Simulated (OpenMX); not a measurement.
## A series of single points on CdO

System: CdO (P6₃mc, 4 atoms in the cell).
Method: Kohn-Sham DFT of a periodic cell, LDA, OpenMX 2013 LDA set, no spin polarisation (OpenMX 3.8.5).

The 7 runs differ only in the geometry, by an even scaling of the cell at fixed fractional positions. The structure derives from a Materials Project entry.

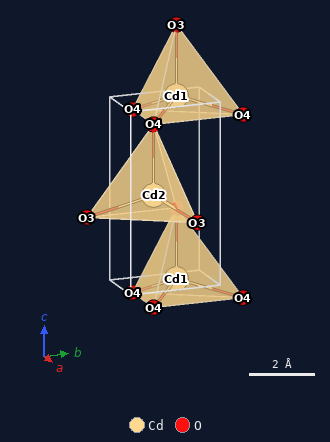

Figure 1. The structure of run 4 (polyhedral view of the cell of the calculation, seen slightly off an axis; polyhedra are completed across the faces of the cell; atoms are numbered from 1 in the order of the input). An atom can appear more than once, as a periodic image.

### Input of run 4
```
System.CurrrentDirectory             ./
System.Name                          CdO
DATA.PATH                            ./DFT_DATA13
level.of.stdout                      1
level.of.fileout                     0
Species.Number                       2
<Definition.of.Atomic.Species
  Cd  Cd7.0-s3p2d2           Cd_CA13
  O   O6.0-s2p2d1            O_CA13
Definition.of.Atomic.Species>

Atoms.Number                         4
Atoms.SpeciesAndCoordinates.Unit     FRAC
<Atoms.SpeciesAndCoordinates
    1  Cd    0.3333333333    0.6666666667    0.9986615200   6.000  6.000
    2  Cd    0.6666666667    0.3333333333    0.4986615200   6.000  6.000
    3  O     0.3333333333    0.6666666667    0.3862384800   3.000  3.000
    4  O     0.6666666667    0.3333333333    0.8862384800   3.000  3.000
Atoms.SpeciesAndCoordinates>

Atoms.UnitVectors.Unit               Ang
<Atoms.UnitVectors
     3.6438946123    0.0000000000    0.0000000000
    -1.8219473062    3.1557053030    0.0000000000
     0.0000000000    0.0000000000    5.7284941100
Atoms.UnitVectors>

scf.XcType                           LDA
scf.SpinPolarization                 off
scf.ElectronicTemperature            580.226
scf.energycutoff                     500.0
scf.maxIter                          100
scf.EigenvalueSolver                 band
scf.Kgrid                            9 9 5
scf.Mixing.Type                      rmm-diisk
scf.Init.Mixing.Weight               0.05
scf.Min.Mixing.Weight                0.001
scf.Max.Mixing.Weight                0.3
scf.Mixing.History                   25
scf.Mixing.StartPulay                8
scf.criterion                        1.0e-8
scf.stress.tensor                    on
MD.Type                              nomd
Band.dispersion                      on
Band.Nkpath                          9
<Band.kpath
    8   0.000000  0.000000  0.000000    0.500000  0.000000  0.000000  G M
    5   0.500000  0.000000  0.000000    0.333333  0.333333  0.000000  M K
   10   0.333333  0.333333  0.000000    0.000000  0.000000  0.000000  K G
    5   0.000000  0.000000  0.000000    0.000000  0.000000  0.500000  G A
    8   0.000000  0.000000  0.500000    0.500000  0.000000  0.500000  A L
    5   0.500000  0.000000  0.500000    0.333333  0.333333  0.500000  L H
   10   0.333333  0.333333  0.500000    0.000000  0.000000  0.500000  H A
    5   0.500000  0.000000  0.500000    0.500000  0.000000  0.000000  L M
    5   0.333333  0.333333  0.000000    0.333333  0.333333  0.500000  K H
Band.kpath>
```

Command:
```bash
openmx CdO.dat -nt 1 > CdO.std
```

Run 2 has the same physical settings and fractional positions; its lattice vectors (Å) are:
```
   3.594647    0.000000    0.000000
  -1.797323    3.113055    0.000000
   0.000000    0.000000    5.651073
```

### Results, with one run withheld

| run | volume per atom (Å³) | free energy per atom, from the lowest run given (meV) |
| --- | --- | --- |
| 1 | 15.480 | 0.00 |
| 2 | 15.809 | ? |
| 3 | 16.139 | 5.12 |
| 4 | 16.468 | 14.40 |
| 5 | 16.797 | 27.55 |
| 6 | 17.127 | 44.11 |
| 7 | 17.456 | 63.67 |

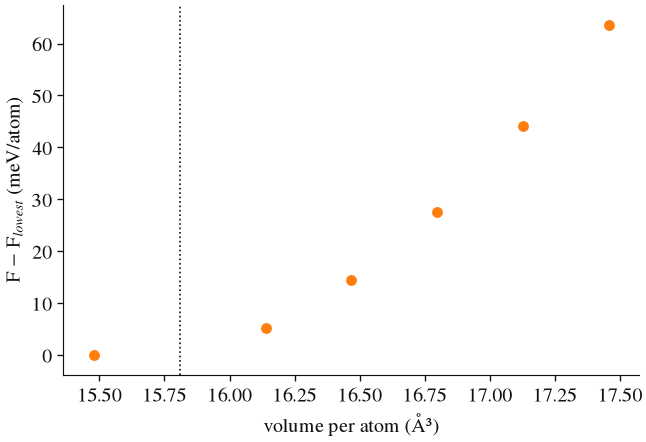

Figure 2. Free energy per atom of the runs given; the dotted line marks run 2.

Fit the runs given and predict run 2.

A cubic polynomial in V^(−2/3) (the Birch–Murnaghan form), fitted to the 6 runs given, misses them by at most 0.01 meV per atom. With x = V^(−2/3) − 0.15394 Å⁻², it reads F = 17.591 − 6031.7 x + 4.9425e+05 x² + 1.0251e+06 x³ (meV per atom). At run 2 it gives 0.12 meV per atom, and the run itself gives 0.15. The fit has its minimum at 15.635 Å³ per atom, where V d²F/dV² gives 119 GPa. Cell shape and fractional positions are held, so this is the stiffness under even scaling; the relaxed bulk modulus wasn't computed.

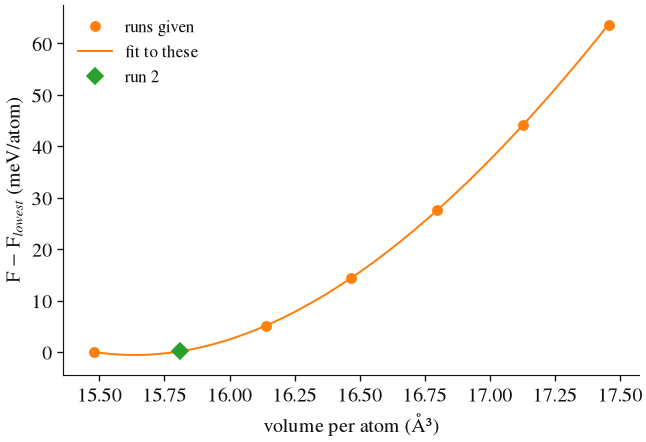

Figure 3. The fit and the withheld run.

### Some lines of the output (run 2)
```
[...]
  Cell_Volume =    426.746982400521 (Bohr^3)
        Total energy (Hartree) at MD = 1
   kloop=0
   kloop=1
   kloop=202
```

Notes: With a small basis of atomic orbitals these values can differ much from converged plane-wave results.

Wall time of the runs with 4 atoms in the input: LDA single point (6 runs), 3.9 to 5.4 min each; LDA band structure, 5.1 min. They ran on one thread of Intel Xeon Platinum 8259CL (Skylake/Cascade Lake). The times give a sense of scale, and aren't a controlled comparison. The hosts were shared, so the times are rough.
